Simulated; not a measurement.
System: BeSO₄, space group I-4 (No. 82).

The given structure:
```
CELL_PARAMETERS angstrom
-2.28332 2.28332 3.49449
2.28332 -2.28332 3.49449
2.28332 2.28332 -3.49449
ATOMIC_POSITIONS crystal
Be 0.75000 0.25000 0.50000
S 0.00000 0.00000 0.00000
O 0.35400 0.98748 0.10116
O 0.01252 0.11368 0.36652
O 0.88632 0.25285 0.89884
O 0.74715 0.64600 0.63348
```

How it was computed, with an electronic-structure code: volume and cell lengths of one structure relaxed by several density functionals; plane waves with PAW datasets, Γ-centred k mesh. All runs: no spin polarisation.

occupations Gaussian; smearing width 0.02 eV.

The space group named is that of the starting cell.

What does the calculation give for the volume by functional? The cases: PBE+D3(BJ); LDA; PBE.

LDA gives 11.23 Å³/atom, PBE+D3(BJ) 11.65 Å³/atom and PBE 12.33 Å³/atom.

| functional | volume (Å³/atom) | gap on the k mesh (eV) |
| --- | --- | --- |
| PBE+D3(BJ) | 11.65 | 7.014 |
| LDA | 11.23 | 7.093 |
| PBE | 12.33 | 6.899 |

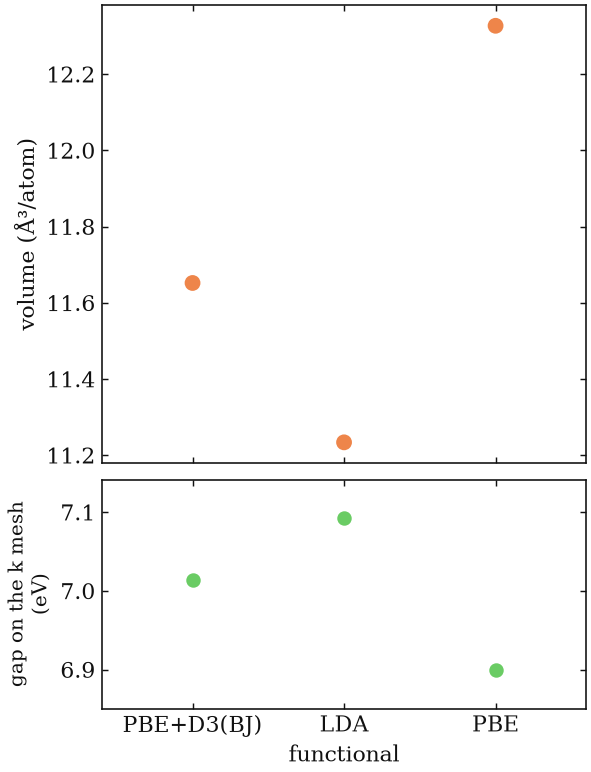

Wall times with 6 atoms in the input, where recorded: PBE cell relaxation, 1.8 min; PBE+D3(BJ) cell relaxation, 2.8 min; LDA cell relaxation, 2.9 min. They ran on one thread of Arm Neoverse V2. This isn't a like-for-like benchmark. The hosts were shared, and the program was a development build.
